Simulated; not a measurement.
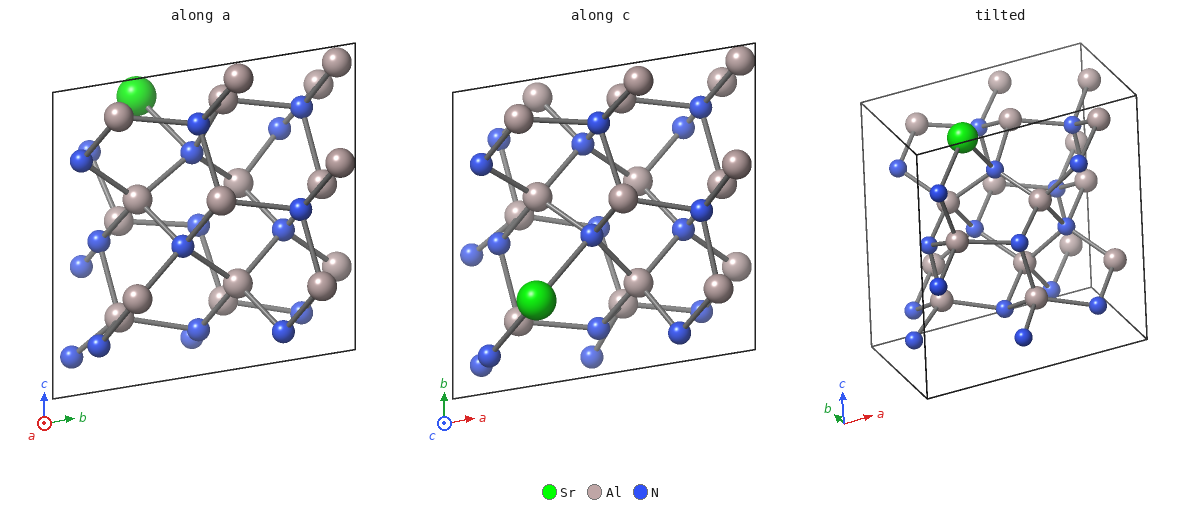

Drawn in the ball-and-stick manner and seen along the a axis, along the c axis and slightly off an axis. The wireframe shows the simulation cell. Cell: a = 7.387 Å, b = 7.387 Å, c = 7.387 Å, α = 78.93°, β = 78.93°, γ = 78.93°.

The material is SrAl17N18. The space group is R3m (No. 160); the lattice is rhombohedral (trigonal R). It has 36 atoms to the cell (1 Sr, 17 Al, 18 N). Sr is linked to five N at about 2.3 to 3.1 Å. Al is coordinated by four N in a distorted tetrahedral arrangement at about 1.8 to 2.0 Å. The coordination, counted out to bonding distance, is N 4 to 5 (mean 4.1). The bonds build a three-dimensional framework.

The initial geometry was a structure listed in the Materials Project, repeated into a supercell with a point defect put in. The atoms were relaxed in a fixed cell with the program, DFT PBE, scalar-relativistic, plane waves, PAW.

The PBE relaxation behind this (36 atoms in its input) needed 54 s on 8 threads of Arm Neoverse V1, with a peak memory of 1.1 GiB. The host was shared with other jobs. The program was a development build.
